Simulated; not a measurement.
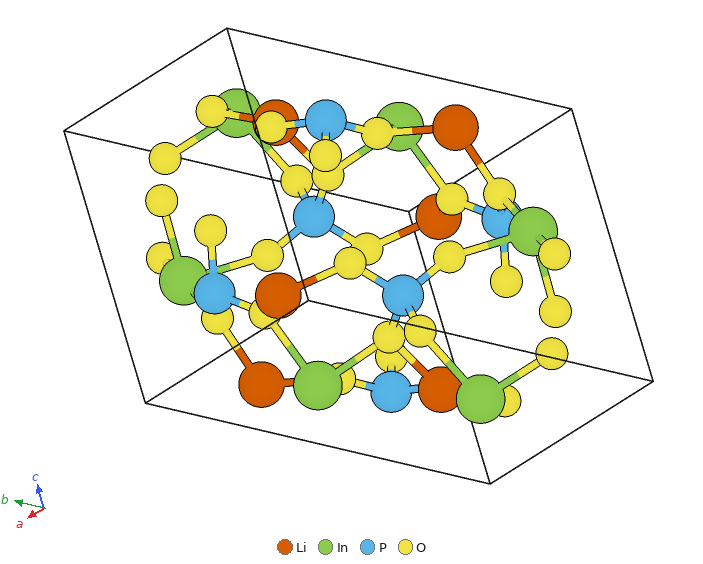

The image is a ball-and-stick drawing of a crystal, viewed from a general direction. The unit cell is drawn as a box.

Size of the cell: a = 8.510 Å, b = 8.510 Å, c = 9.171 Å, α = 62.35°, β = 62.35°, γ = 60.00°.

A stick is drawn for In–O up to 2.70 Å, Li–O up to 2.45 Å, O–P up to 2.01 Å (cut-off distances).

The composition is Li$_{3}$In$_{2}$P$_{3}$O$_{12}$.

### To which lattice type does it belong?

Rhombohedral (trigonal R) lattice; the crystal system is trigonal.

### Which atoms are bonded to P?

Four O in a tetrahedral arrangement at about 1.5 to 1.6 Å.

### Describe the bonded network.

The bonds build a three-dimensional framework.

The structure comes from a structure listed in the Materials Project. Earlier steps of the study may have refined or changed the cell and positions. It went into a calculation with the program.

Timing: the run behind this (40 atoms in its input) took 2.3 min on one thread of Arm Neoverse V2. The host was shared, so the time is rough. The program was a development build.
